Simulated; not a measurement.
## Run report: WTe$_{2}$, geometry relaxation (part 1 of 4)

System: WTe$_{2}$ (9 atoms in the cell).
Method: DFT PBEsol+D3(BJ), scalar-relativistic, plane waves, PAW, PAW set soft_1, no spin polarisation.

The structure derives from a Materials Project entry. Figures and captions count atoms from 1; the log counts them from 0 in places.

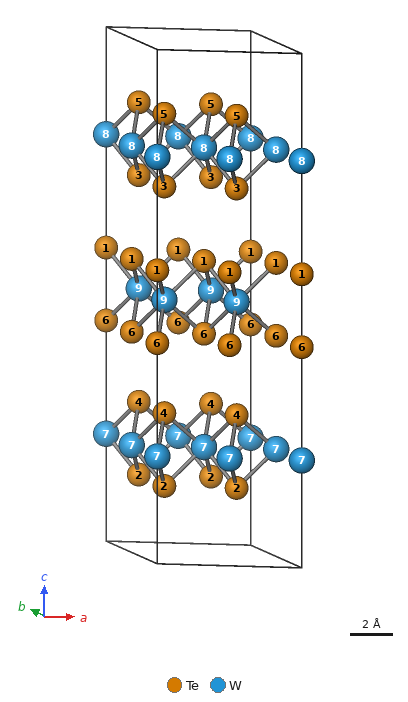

Figure 1. The starting structure (ball-and-stick view of the 2 × 2 repeat of the cell, with the vacuum cut short, seen slightly off an axis; atoms are numbered from 1 in the order of the input). An atom can appear more than once, as a periodic image.

**Input file**
```yaml
crystal:
  lattice:
    - [3.5618964625, 0.0, 0.0]
    - [-1.7809482313, 3.0846928222, 0.0]
    - [0.0, 0.0, 31.94851167]
  atoms:
    - { symbol: Te, position: [0.0, 0.0, 0.05624042] }
    - { symbol: Te, position: [0.33333333, 0.66666667, 0.71270195] }
    - { symbol: Te, position: [0.33333333, 0.66666667, 0.17489627] }
    - { symbol: Te, position: [0.33333333, 0.66666667, 0.82510373] }
    - { symbol: Te, position: [0.33333333, 0.66666667, 0.28729805] }
    - { symbol: Te, position: [0.0, 0.0, 0.94375958] }
    - { symbol: W, position: [0.0, 0.0, 0.76887451] }
    - { symbol: W, position: [0.0, 0.0, 0.23112549] }
    - { symbol: W, position: [0.33333333, 0.66666667, 0.0] }
basis:
  ecutwfc: 420
kpoints:
  mp_grid: { grid: [9, 9, 1] }
hamiltonian:
  xc: pbesol
  pseudopotentials: { kind: paw, paw: { folder: soft_1 } }
  dispersion: d3bj
scf:
  occupations: { method: gaussian, width: 0.02 }
output:
  forces: true
  stress: true
  eigenvalues: true
  write_density: true
  write_potential: true
  elf: true
  volumetric_format: npy
relax:
  adjacent_minimum: "off"
  f_tol: 0.005
  max_steps: 80
  cell: { stress_tol: 0.05 }
```

Hardware: 4 threads of Arm Neoverse V1, 24 GiB of memory available, shared host.

Launch command:
```bash
dft run input.yaml --threads 4 --pin off --max-ram 8192MiB --backend cpu --events-out ev --progress --plain --runs-dir out
```

**Output**
```
Warning: [file] the record states the generating functional pbe (its physics header spells it `PBE`), which answers neither for hamiltonian.xc's functional nor for the pbesol family's — results may be inconsistent (PPs are generated against a specific XC)
Warning: [file] the record states the generating functional pbe (its physics header spells it `PBE`), which answers neither for hamiltonian.xc's functional nor for the pbesol family's — results may be inconsistent (PPs are generated against a specific XC)
Engine: dft, aarch64-unknown-linux-gnu
Pseudopotentials: kind: paw
Pseudopotential: Te, paw, valence charge 16, recommended cutoff 420 eV (normal), [file]
Pseudopotential: W, paw, valence charge 14, recommended cutoff 420 eV (normal), [file]
Functional definition: PBEsol
  exchange = pbesol_x
  correlation = pbesol_c
Crystal: 9 atoms, lattice volume = 351.030 Å³
Basis set: ecut = 420 eV, 6773 PW (Γ), exchange–correlation on 48×48×432 points (8 copies of the dense FFT grid, shifted against one another)
Bands: 83, of which v1, the nominal top of the filled ones, is band 69 counted from 1 (68 counted from 0)
Symmetry: 12 space group operations
Space group: P-6m2 (ITA 187), of the structure as read, at distance tolerance 7.1e-5 Å
k-points: 12 of 81 (time reversal used)
Non-local potential: Te, projectors of the file, l = 0: 2, l = 1: 2, l = 2: 2, l = 3: 1
Non-local potential: W, projectors of the file, l = 0: 3, l = 1: 2, l = 2: 2, l = 3: 1
PAW form: soft (Blöchl's): semilocal exchange-correlation on the pseudo side does not see the compensation charge
PAW frozen core: Te, regenerated for the run's functional, and the local potential with it (the file was generated under x = pbe(κ = 0.804, μ = 0.2195149727645171), c = pbe(β = 0.06672455060314922))
PAW frozen core: W, regenerated for the run's functional, and the local potential with it (the file was generated under x = pbe(κ = 0.804, μ = 0.2195149727645171), c = pbe(β = 0.06672455060314922))
PAW one-centre angular grid: Te, 590 points (default); XC on 64 Gauss nodes
PAW one-centre angular grid: W, 590 points (default); XC on 64 Gauss nodes
Initial density: superposition of atomic densities (neutral atoms: chi_scale 0, normalization atom)
Initial wavefunctions: pseudopotential atomic-orbital guess
Functional: x = pbesol(κ = 0.804, μ = 0.12345679012345678), c = pbesol(β = 0.046)
SCF iter   1: F=—  HF=-72188.097038 eV  |F-HF|=—  |Δ(HF+E_count)|=         —  Δρ=2.36e-2  dr2=6.32e0  ethr=3.10e-3  ⟨swp⟩=8.2  Hψ=4179  notcnv=0
preconditioner: auto → Resta (q_TF=auto, 2.335 Å⁻¹)  ε∞=4.8  [insulator: Δε(μ)=0.757 eV  Ē_g=7.484 eV  σ=0.020 eV  W_gap=1.00  n_scr=88 (ndim 8)  ℏωp=14.6 eV  f_vac=0.322  D(μ)=0.00/eV (n_scr^D=0)  ε∞_Penn≈4.8  vacuum switching on, ρ_ref=4.1e-3 e/Å³]
SCF iter   2: F=—  HF=-72187.130617 eV  |F-HF|=—  |Δ(HF+E_count)|=   9.66e-1  Δρ=1.54e-2  dr2=9.81e-1  ethr=3.10e-3  ⟨swp⟩=2.8  Hψ=1388  notcnv=0  defer=72
SCF iter   3: F=—  HF=-72186.934511 eV  |F-HF|=—  |Δ(HF+E_count)|=   1.96e-1  Δρ=6.46e-3  dr2=3.58e-1  ethr=7.11e-4  ⟨swp⟩=2.5  Hψ=1306  notcnv=0  defer=72
SCF iter   4: F=—  HF=-72186.869414 eV  |F-HF|=—  |Δ(HF+E_count)|=   6.51e-2  Δρ=1.43e-3  dr2=1.11e-2  ethr=2.60e-4  ⟨swp⟩=2.5  Hψ=1329  notcnv=0  defer=72
SCF iter   5: F=—  HF=-72186.870255 eV  |F-HF|=—  |Δ(HF+E_count)|=   8.41e-4  Δρ=4.35e-4  dr2=3.07e-3  ethr=8.04e-6  ⟨swp⟩=2.7  Hψ=1635  notcnv=0  defer=72
SCF iter   6: F=—  HF=-72186.870592 eV  |F-HF|=—  |Δ(HF+E_count)|=   3.37e-4  Δρ=2.57e-4  dr2=8.77e-4  ethr=2.23e-6  ⟨swp⟩=2.0  Hψ=1190  notcnv=0  defer=72
SCF iter   7: F=—  HF=-72186.870579 eV  |F-HF|=—  |Δ(HF+E_count)|=   1.26e-5  Δρ=1.28e-4  dr2=2.25e-4  ethr=6.35e-7  ⟨swp⟩=2.0  Hψ=1191  notcnv=0  defer=72
SCF iter   8: F=—  HF=-72186.870594 eV  |F-HF|=—  |Δ(HF+E_count)|=   1.47e-5  Δρ=3.64e-5  dr2=1.65e-5  ethr=1.63e-7  ⟨swp⟩=2.0  Hψ=1197  notcnv=0  defer=72
SCF iter   9: F=—  HF=-72186.870768 eV  |F-HF|=—  |Δ(HF+E_count)|=   1.74e-4  Δρ=1.66e-5  dr2=4.32e-6  ethr=1.20e-8  ⟨swp⟩=2.0  Hψ=1273  notcnv=0  defer=72
SCF iter  10: F=—  HF=-72186.870768 eV  |F-HF|=—  |Δ(HF+E_count)|=   5.85e-7  Δρ=7.42e-6  dr2=2.42e-6  ethr=3.13e-9  ⟨swp⟩=2.0  Hψ=1171  notcnv=0  defer=72
SCF iter  11: F=-72186.870768 eV  HF=-72186.870768 eV  |F-HF|=2.64e-8  |Δ(HF+E_count)|=   1.02e-7  Δρ=2.57e-6  dr2=5.32e-8  ethr=7.25e-11  ⟨swp⟩=19.3  Hψ=8731  notcnv=0
SCF 1 converged in 11 iterations: F = -72186.870768 eV  dr2 = 5.32e-8
  greatest PAW one-centre occupation: 0.999 electrons in one spin orbital (limit 2), on the W atom at site 7 (counted from 0), in its partial waves of l = 0
relax step   1: F+E_penalty+E_count = -72186.87076828 eV  Δ(F+E_penalty+E_count) = +0.000e0 eV  max|allowed force component| = 2.585e-1 eV/Å  Δτ_max = 0.0000 Å  P = -3.504 GPa  Ω = 351.030 Å³  (11 SCF iters, dr2 threshold 1.00e-7 eV, accepted)
Crystal: 9 atoms, lattice volume = 310.431 Å³
Basis set: ecut = 420 eV, 6081 PW (Γ), exchange–correlation on 48×48×432 points (8 copies of the dense FFT grid, shifted against one another)
Initial density: handed on by an earlier stage of this run
Initial wavefunctions: those handed on with the density
iter 1 solved again at ethr=5.41e-4 eV; its pass at ethr=3.10e-3 eV (dr2=7.47e-1 eV) is discarded
SCF iter   1: F=—  HF=-72187.299264 eV  |F-HF|=—  |Δ(HF+E_count)|=         —  Δρ=6.78e-3  dr2=7.42e-1  ethr=5.41e-4  ⟨swp⟩=2.3  Hψ=5176  notcnv=0
preconditioner: auto → Resta (q_TF=auto, 2.383 Å⁻¹)  ε∞=4.8  [insulator: Δε(μ)=1.086 eV  Ē_g=7.897 eV  σ=0.020 eV  W_gap=1.00  n_scr=88 (ndim 8)  ℏωp=15.5 eV  f_vac=0.317  D(μ)=0.00/eV (n_scr^D=0)  ε∞_Penn≈4.8  vacuum switching on, ρ_ref=4.5e-3 e/Å³]
SCF iter   2: F=—  HF=-72187.215204 eV  |F-HF|=—  |Δ(HF+E_count)|=   8.41e-2  Δρ=4.12e-3  dr2=8.32e-2  ethr=5.38e-4  ⟨swp⟩=3.0  Hψ=1473  notcnv=0
SCF iter   3: F=—  HF=-72187.203580 eV  |F-HF|=—  |Δ(HF+E_count)|=   1.16e-2  Δρ=1.73e-3  dr2=1.19e-2  ethr=6.03e-5  ⟨swp⟩=3.1  Hψ=1551  notcnv=0  defer=19
SCF iter   4: F=—  HF=-72187.202130 eV  |F-HF|=—  |Δ(HF+E_count)|=   1.45e-3  Δρ=4.42e-4  dr2=1.11e-3  ethr=8.61e-6  ⟨swp⟩=2.0  Hψ=1402  notcnv=0  defer=19
SCF iter   5: F=—  HF=-72187.202190 eV  |F-HF|=—  |Δ(HF+E_count)|=   6.00e-5  Δρ=1.82e-4  dr2=1.08e-3  ethr=8.07e-7  ⟨swp⟩=2.4  Hψ=1260  notcnv=0  defer=19
SCF iter   6: F=—  HF=-72187.202126 eV  |F-HF|=—  |Δ(HF+E_count)|=   6.42e-5  Δρ=7.51e-5  dr2=3.80e-5  ethr=7.86e-7  ⟨swp⟩=1.8  Hψ=1124  notcnv=0  defer=19
SCF iter   7: F=—  HF=-72187.202313 eV  |F-HF|=—  |Δ(HF+E_count)|=   1.88e-4  Δρ=2.48e-5  dr2=3.50e-6  ethr=2.75e-8  ⟨swp⟩=2.8  Hψ=1318  notcnv=0  defer=19
iter 8 did not close the SCF: its close was put off until two iterations running show no level that it waits for move by more than its bar (scf_convergence_deferred on its scf_iter line)
SCF iter   8: F=-72187.202315 eV  HF=-72187.202315 eV  |F-HF|=1.51e-7  |Δ(HF+E_count)|=   1.69e-6  Δρ=7.79e-6  dr2=7.69e-7  ethr=6.52e-10  ⟨swp⟩=17.9  Hψ=8836  notcnv=0
iter 9 did not close the SCF: its close was put off until two iterations running show no level that it waits for move by more than its bar (scf_convergence_deferred on its scf_iter line)
SCF iter   9: F=-72187.202314 eV  HF=-72187.202315 eV  |F-HF|=7.45e-7  |Δ(HF+E_count)|=   3.06e-7  Δρ=8.27e-6  dr2=8.66e-7  ethr=5.57e-10  ⟨swp⟩=10.3  Hψ=7520  notcnv=0
SCF iter  10: F=-72187.202315 eV  HF=-72187.202315 eV  |F-HF|=2.28e-8  |Δ(HF+E_count)|=   7.61e-8  Δρ=2.37e-6  dr2=5.62e-8  ethr=5.57e-10  ⟨swp⟩=9.6  Hψ=7227  notcnv=0
SCF 2 converged in 10 iterations: F = -72187.202315 eV  dr2 = 5.62e-8
relax step   2: F+E_penalty+E_count = -72187.20231507 eV  Δ(F+E_penalty+E_count) = -3.315e-1 eV  max|allowed force component| = 7.496e-1 eV/Å  Δτ_max = 0.1104 Å  P = +2.540 GPa  Ω = 310.431 Å³  energy of the carried Pulay correction = +8.200e-3 eV  (10 SCF iters, dr2 threshold 9.00e-7 eV, accepted)
[... from here on the SCF iterations and repeated set-up lines of each step are left out, up to the last step ...]
SCF 3 converged in 8 iterations: F = -72187.449643 eV  dr2 = 7.36e-7
relax step   3: F+E_penalty+E_count = -72187.44964288 eV  Δ(F+E_penalty+E_count) = -2.473e-1 eV  max|allowed force component| = 1.320e-1 eV/Å  Δτ_max = 0.1966 Å  P = +0.016 GPa  Ω = 309.531 Å³  energy of the carried Pulay correction = +8.402e-3 eV  (8 SCF iters, dr2 threshold 9.00e-7 eV, accepted)
SCF 4 converged in 7 iterations: F = -72187.472066 eV  dr2 = 5.01e-7
relax step   4: F+E_penalty+E_count = -72187.47206570 eV  Δ(F+E_penalty+E_count) = -2.242e-2 eV  max|allowed force component| = 6.306e-2 eV/Å  Δτ_max = 0.0437 Å  P = +0.147 GPa  Ω = 306.050 Å³  energy of the carried Pulay correction = +9.192e-3 eV  (7 SCF iters, dr2 threshold 9.00e-7 eV, accepted)
SCF 5 converged in 10 iterations: F = -72187.474504 eV  dr2 = 4.00e-10
relax step   5: F+E_penalty+E_count = -72187.47450424 eV  Δ(F+E_penalty+E_count) = -2.439e-3 eV  max|allowed force component| = 4.037e-3 eV/Å  Δτ_max = 0.0145 Å  P = -0.007 GPa  Ω = 304.912 Å³  energy of the carried Pulay correction = +9.454e-3 eV  (10 SCF iters, dr2 threshold 2.49e-7 eV, accepted)
SCF 6 converged in 10 iterations: F = -72187.474577 eV  dr2 = 4.31e-11
relax step   6: F+E_penalty+E_count = -72187.47457672 eV  Δ(F+E_penalty+E_count) = -7.248e-5 eV  max|allowed force component| = 3.612e-3 eV/Å  Δτ_max = 0.0070 Å  P = -0.016 GPa  Ω = 304.766 Å³  energy of the carried Pulay correction = +9.488e-3 eV  (10 SCF iters, accepted)
SCF 7 converged in 11 iterations: F = -72187.474796 eV  dr2 = 1.96e-11
relax step   7: F+E_penalty+E_count = -72187.47479568 eV  Δ(F+E_penalty+E_count) = -2.190e-4 eV  max|allowed force component| = 1.050e-2 eV/Å  Δτ_max = 0.0173 Å  P = -0.006 GPa  Ω = 304.157 Å³  energy of the carried Pulay correction = +9.628e-3 eV  (11 SCF iters, accepted)
SCF 8 converged in 10 iterations: F = -72187.476085 eV  dr2 = 6.20e-9
relax step   8: F+E_penalty+E_count = -72187.47608452 eV  Δ(F+E_penalty+E_count) = -1.289e-3 eV  max|allowed force component| = 3.984e-2 eV/Å  Δτ_max = 0.1133 Å  P = +0.045 GPa  Ω = 300.310 Å³  energy of the carried Pulay correction = +1.053e-2 eV  (10 SCF iters, dr2 threshold 6.89e-9 eV, accepted)
SCF 9 converged in 12 iterations: F = -72187.477999 eV  dr2 = 2.54e-9
relax step   9: F+E_penalty+E_count = -72187.47799926 eV  Δ(F+E_penalty+E_count) = -1.915e-3 eV  max|allowed force component| = 7.439e-2 eV/Å  Δτ_max = 0.1794 Å  P = +0.131 GPa  Ω = 294.397 Å³  energy of the carried Pulay correction = +1.195e-2 eV  (12 SCF iters, dr2 threshold 9.92e-8 eV, accepted)
SCF 10 converged in 11 iterations: F = -72187.480594 eV  dr2 = 1.57e-9
relax step  10: F+E_penalty+E_count = -72187.48059431 eV  Δ(F+E_penalty+E_count) = -2.595e-3 eV  max|allowed force component| = 9.643e-2 eV/Å  Δτ_max = 0.1939 Å  P = +0.169 GPa  Ω = 288.492 Å³  energy of the carried Pulay correction = +1.342e-2 eV  (11 SCF iters, dr2 threshold 3.47e-7 eV, accepted)
SCF 11 converged in 11 iterations: F = -72187.484677 eV  dr2 = 1.38e-9
relax step  11: F+E_penalty+E_count = -72187.48467745 eV  Δ(F+E_penalty+E_count) = -4.083e-3 eV  max|allowed force component| = 7.621e-2 eV/Å  Δτ_max = 0.1900 Å  P = +0.000 GPa  Ω = 283.711 Å³  energy of the carried Pulay correction = +1.465e-2 eV  (11 SCF iters, dr2 threshold 5.81e-7 eV, accepted)
SCF 12 converged in 9 iterations: F = -72187.482093 eV  dr2 = 1.89e-7
relax step  12: F+E_penalty+E_count = -72187.48209253 eV  Δ(F+E_penalty+E_count) = +2.585e-3 eV  max|allowed force component| = 1.466e-1 eV/Å  Δτ_max = 0.1974 Å  P = +0.405 GPa  Ω = 274.053 Å³  energy of the carried Pulay correction = +1.723e-2 eV  (9 SCF iters, dr2 threshold 3.63e-7 eV, rejected (line search))
SCF 13 converged in 13 iterations: F = -72187.486587 eV  dr2 = 1.28e-11
relax step  13: F+E_penalty+E_count = -72187.48658730 eV  Δ(F+E_penalty+E_count) = -1.910e-3 eV  max|allowed force component| = 3.318e-2 eV/Å  Δτ_max = 0.0945 Å  P = -0.014 GPa  Ω = 280.736 Å³  energy of the carried Pulay correction = +1.543e-2 eV  (13 SCF iters, accepted)
SCF 14 converged in 9 iterations: F = -72187.489830 eV  dr2 = 5.47e-8
relax step  14: F+E_penalty+E_count = -72187.48983027 eV  Δ(F+E_penalty+E_count) = -3.243e-3 eV  max|allowed force component| = 1.014e-2 eV/Å  Δτ_max = 0.0967 Å  P = +0.005 GPa  Ω = 277.479 Å³  energy of the carried Pulay correction = +1.630e-2 eV  (9 SCF iters, dr2 threshold 1.61e-7 eV, accepted)
SCF 15 converged in 10 iterations: F = -72187.493597 eV  dr2 = 8.97e-9
relax step  15: F+E_penalty+E_count = -72187.49359708 eV  Δ(F+E_penalty+E_count) = -3.767e-3 eV  max|allowed force component| = 4.022e-2 eV/Å  Δτ_max = 0.1462 Å  P = +0.172 GPa  Ω = 273.359 Å³  energy of the carried Pulay correction = +1.742e-2 eV  (10 SCF iters, dr2 threshold 1.27e-8 eV, accepted)
SCF 16 converged in 12 iterations: F = -72187.499861 eV  dr2 = 2.03e-9
relax step  16: F+E_penalty+E_count = -72187.49986114 eV  Δ(F+E_penalty+E_count) = -6.264e-3 eV  max|allowed force component| = 2.664e-2 eV/Å  Δτ_max = 0.1993 Å  P = -0.055 GPa  Ω = 268.392 Å³  energy of the carried Pulay correction = +1.882e-2 eV  (12 SCF iters, dr2 threshold 1.30e-7 eV, accepted)
SCF 17 converged in 10 iterations: F = -72187.507164 eV  dr2 = 1.40e-8
relax step  17: F+E_penalty+E_count = -72187.50716399 eV  Δ(F+E_penalty+E_count) = -7.303e-3 eV  max|allowed force component| = 5.026e-2 eV/Å  Δτ_max = 0.1952 Å  P = +0.168 GPa  Ω = 263.094 Å³  energy of the carried Pulay correction = +2.035e-2 eV  (10 SCF iters, dr2 threshold 4.44e-8 eV, accepted)
SCF 18 converged in 9 iterations: F = -72187.516307 eV  dr2 = 1.52e-7
relax step  18: F+E_penalty+E_count = -72187.51630676 eV  Δ(F+E_penalty+E_count) = -9.143e-3 eV  max|allowed force component| = 5.392e-2 eV/Å  Δτ_max = 0.1956 Å  P = +0.179 GPa  Ω = 258.250 Å³  energy of the carried Pulay correction = +2.181e-2 eV  (9 SCF iters, dr2 threshold 1.73e-7 eV, accepted)
SCF 19 converged in 9 iterations: F = -72187.527383 eV  dr2 = 1.47e-7
relax step  19: F+E_penalty+E_count = -72187.52738345 eV  Δ(F+E_penalty+E_count) = -1.108e-2 eV  max|allowed force component| = 8.097e-2 eV/Å  Δτ_max = 0.1956 Å  P = +0.277 GPa  Ω = 253.405 Å³  energy of the carried Pulay correction = +2.330e-2 eV  (9 SCF iters, dr2 threshold 1.98e-7 eV, accepted)
SCF 20 converged in 9 iterations: F = -72187.541835 eV  dr2 = 1.64e-7
relax step  20: F+E_penalty+E_count = -72187.54183511 eV  Δ(F+E_penalty+E_count) = -1.445e-2 eV  max|allowed force component| = 8.360e-2 eV/Å  Δτ_max = 0.1957 Å  P = +0.215 GPa  Ω = 249.036 Å³  energy of the carried Pulay correction = +2.469e-2 eV  (9 SCF iters, dr2 threshold 4.62e-7 eV, accepted)
SCF 21 converged in 9 iterations: F = -72187.558863 eV  dr2 = 1.70e-7
relax step  21: F+E_penalty+E_count = -72187.55886340 eV  Δ(F+E_penalty+E_count) = -1.703e-2 eV  max|allowed force component| = 1.464e-1 eV/Å  Δτ_max = 0.1954 Å  P = +0.437 GPa  Ω = 244.264 Å³  energy of the carried Pulay correction = +2.626e-2 eV  (9 SCF iters, dr2 threshold 4.37e-7 eV, accepted)
SCF 22 converged in 9 iterations: F = -72187.577030 eV  dr2 = 5.46e-7
relax step  22: F+E_penalty+E_count = -72187.57702994 eV  Δ(F+E_penalty+E_count) = -1.817e-2 eV  max|allowed force component| = 1.473e-1 eV/Å  Δτ_max = 0.1952 Å  P = -0.509 GPa  Ω = 241.648 Å³  energy of the carried Pulay correction = +2.714e-2 eV  (9 SCF iters, dr2 threshold 9.00e-7 eV, accepted)
SCF 23 converged in 9 iterations: F = -72187.601464 eV  dr2 = 6.62e-7
```
